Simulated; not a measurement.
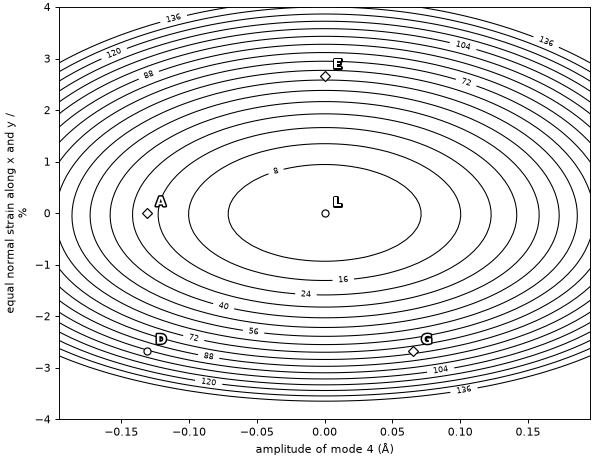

ZnS (P6_3mc, No. 186; 4 atoms in the cell). The energy is mapped over a normal mode and a strain (zone-centre modes of the 4-atom cell of this scan) (x along [1 0 0], y along [1 2 0], z along [0 0 1] of the conventional cell). Coordinates scanned: (1) amplitude of mode 4 (70 cm⁻¹), largest displacement in the unstrained cell; (2) equal normal strain along x and y. Nothing is relaxed (the pattern is fixed in fractional coordinates). Grid: 7 × 7 points; 28 points were computed and 21 follow by symmetry. Points are written as (first, second). All energies are given in meV per cell relative to the lowest grid point. Computed with an electronic-structure code, DFT PBE, scalar-relativistic, plane waves, PAW. Settings: cutoff 520 eV, k-mesh 9×9×4 in the order of the run's cell vectors, gaussian smearing 0.05 eV, no spin polarisation.

In the figure: contour lines labelled in meV (none above 136), lettered points. Between grid points the surface is interpolated.

**Is E the lowest point of the computed grid?**

No. E lies 60 meV above the lowest grid point, which is at (0.000 Å, 0.00 %).

**What kind of point is each of D, E, G, L: minimum, saddle, maximum or slope?**

D: on a slope; E: on a slope; G: on a slope; L: minimum. (In these two coordinates alone; a stationary point may lie a little off the grid point.)

The run behind this (4 atoms in its input) took 11 min of wall time on one thread of Arm Neoverse V1. Command: `dft run input.yaml --threads 1 --pin off --max-ram 2048MiB --backend cpu --events-out ev --progress --plain --runs-dir out`. The host was shared with other jobs. The program was a development build.
